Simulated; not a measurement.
ZrS: several calculations on one system

Part 1: Relaxation

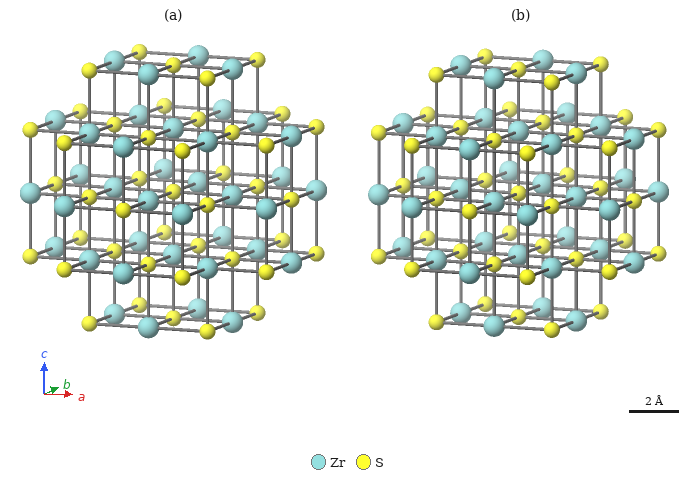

The structure of a crystal of ZrS (set up in Fm-3m) before (left) and after (right) a relaxation, at one scale.

The picture is a ball-and-stick view of the conventional cell (4 times the calculation's cell), seen slightly off an axis. Lengths and directions refer to the drawn axes.

Case: relaxed functional: LDA.

Computed with DFT LDA, scalar-relativistic, plane waves, PAW. Settings: plane-wave cutoff 420 eV; k-point mesh 14 × 14 × 14; occupations gaussian; smearing width 0.1 eV; no spin polarisation; cell and atoms relaxed; force threshold 0.01 eV/Å; at most 60 steps.

What changed between the two?

Answer. No atom moves by more than 0.005 Å relative to the cell. The volume changes by −6.5 %, with a = b = c 5.250 → 5.134 Å (−2.2 %). Some distances before and after: S–Zr 2.625 → 2.567 Å. The space group stays Fm-3m (No. 225). Over 4 accepted moves (5 points after the start) the energy falls by 35.4 meV per atom. All forces vanish by symmetry, so only the cell relaxes. The pressure goes from −9.06 to −0.01 GPa. At 1 point the geometry stayed and the basis and grid were re-selected for the new cell (energy shift of 0.2 meV per atom at most each time).

Part 2: Relaxation

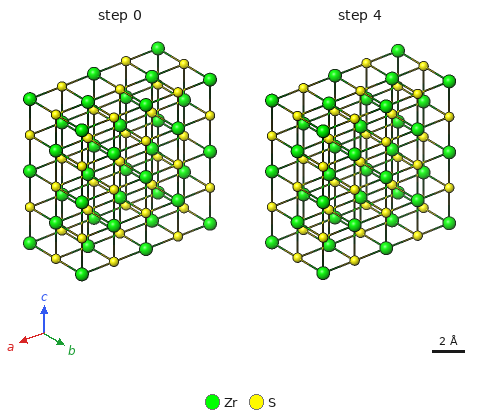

The structure of a crystal of ZrS (set up in Fm-3m) before (left) and after (right) a relaxation, at one scale.

The picture is a ball-and-stick view of the conventional cell (4 times the calculation's cell), repeated 2 × 1 × 2 with one cell outlined, seen from a free direction. Lengths and directions refer to the drawn axes.

Case: relaxed functional: PBEsol.

These are results of DFT PBEsol, scalar-relativistic, plane waves, PAW, not measurements.

The input:
```yaml
crystal:
  lattice:
    - [0.0, 2.625, 2.625]
    - [2.625, 0.0, 2.625]
    - [2.625, 2.625, 0.0]
  atoms:
    - { symbol: Zr, position: [0.0, 0.0, 0.0] }
    - { symbol: S, position: [0.5, 0.5, 0.5] }
basis:
  ecutwfc: 420
kpoints:
  mp_grid: { grid: [14, 14, 14] }
hamiltonian:
  xc: pbesol
scf:
  occupations: { method: gaussian, width: 0.1 }
output:
  forces: true
  stress: true
  eigenvalues: true
relax:
  adjacent_minimum: "off"
  f_tol: 0.01
  max_steps: 60
  cell: { stress_tol: 0.05 }
```

Command:
```bash
dft run input.yaml --threads 1 --pin off --max-ram 2560MiB --backend cpu --events-out ev --progress --plain --runs-dir out
```

**Summarise the run.**

No atom moves by more than 0.005 Å relative to the cell. The drawn cell changes as follows: a = b = c 5.250 → 5.166 Å (−1.6 %); the volume changes by −4.7 %. Near-neighbour distances that change, for instance: Zr1–S2 2.625 → 2.583 Å. The space group stays Fm-3m (No. 225). Over 3 accepted moves (4 points after the start) the energy falls by 17.9 meV per atom. All forces vanish by symmetry, so only the cell relaxes. Pressure: −6.43 GPa at the start and −0.01 GPa at the end. The SCF was repeated once at an unchanged geometry on a basis and grid sized afresh for the cell, which shifted the energy by 0.1 meV per atom at most. The run took 8.5 s on 1 thread of Intel(R) Xeon(R) 6975P-C (Granite Rapids) (shared host), peak memory 0.4 GiB.

Part 3: A change

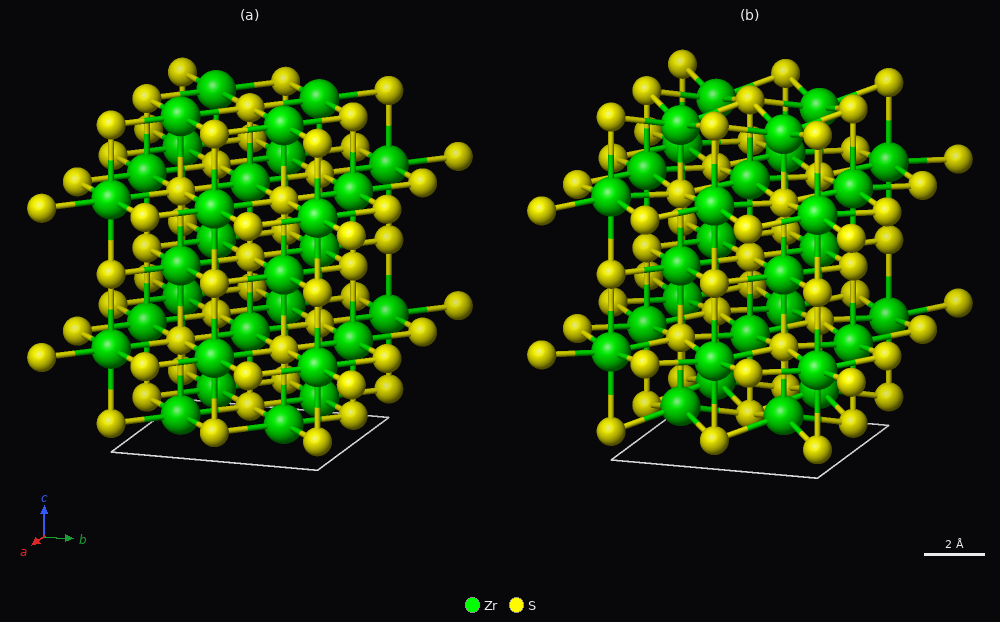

Left: a (1 0 0) slab of ZrS as cut from the relaxed bulk. Right: the same structure after one change, at the same scale. The picture is a ball-and-stick view of the 2 × 2 repeat of the cell, outlined in the plane, without the vacuum, seen slightly off an axis.

These are results of an electronic-structure code, DFT PBE, scalar-relativistic, plane waves, PAW, not measurements. Set-up: plane-wave cutoff 420 eV; occupations gaussian; smearing width 0.1 eV; no spin polarisation. The k-mesh is chosen for each cell (9×9×13, 9×9×1).

The atoms of the slab are relaxed at the bulk's in-plane cell.

Question: How do the computed properties respond?

Answer: The surface energy (mean of the two faces) falls from 0.86 to 0.23 J/m². The top spacing, between the ZrS and ZrS planes, goes from 2.61 to 2.60 Å (−0.7 %), the bottom one (ZrS to ZrS) from 2.61 to 2.60 Å (−0.7 %). The top plane rumples by 0.58 Å. The work function of the top face goes from 3.03 to 3.35 eV. The cell stays as it was. The largest moves relative to the layer's centre, 0.30 Å, are those of Zr atoms. Largest moves by element: Zr 0.30 Å, S 0.28 Å. Near-neighbour distances before and after: S–Zr 2.614 → 2.401 to 2.789 Å.
